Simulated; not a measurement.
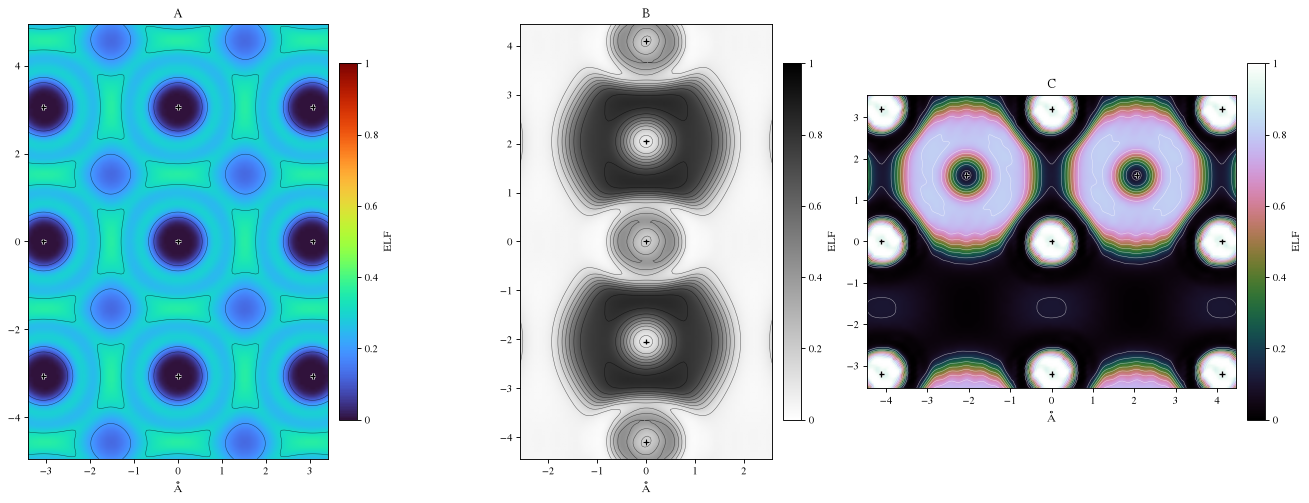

The electron localisation function of 3 systems, each on a plane through atoms (crosses mark nuclei in the plane).

Level of theory: DFT PBE, scalar-relativistic, plane waves, PAW.

System 1: In, the (001) plane of the conventional cell. Space group I4/mmm; computed pressure about 3 GPa in this cell; computed without spin polarisation.

System 2: MgSe, the (100) plane of the conventional cell. Space group I4/mmm; computed pressure about 36 GPa in this cell.

```
Mg Se
1.0
     3.14636   -3.14636    0.00000
     3.14636    3.14636    0.00000
     0.00000    0.00000    4.09027
Mg Se
2 2
Direct
  0.00000 0.00000 0.00000
  0.50000 0.50000 0.50000
  0.50000 0.50000 0.00000
  0.00000 0.00000 0.50000
```

System 3: Li$_{2}$Se, the (100) plane of the conventional cell. Space group I4/mmm.

Match each panel to its system.

Answer. Panel A is system 1, In: the plane holds In. In–In (3.06 Å): the ELF is about 0.35 at the midpoint: no shared electron pair shows on this line. Panel B is system 2, MgSe: the plane holds Mg and Se. Mg–Se (2.05 Å): the ELF is about 0.70 at the midpoint; a closed-shell, largely ionic contact. Panel C is system 3, Li$_{2}$Se: the plane holds Li and Se. Li–Se (2.61 Å): the ELF is about 0.80 at the midpoint; an ionic contact with no shared pair.

Cost: 3 timed runs behind this (PBE single point) took 3.6 to 16 s of wall time each, on one thread of Arm Neoverse V1 or Arm Neoverse V2. Launch command: `dft run input.yaml --threads 1 --pin off --max-ram 2560MiB --backend cpu --events-out ev --progress --plain --runs-dir out`. The hosts were shared with other jobs. The program was a development build.
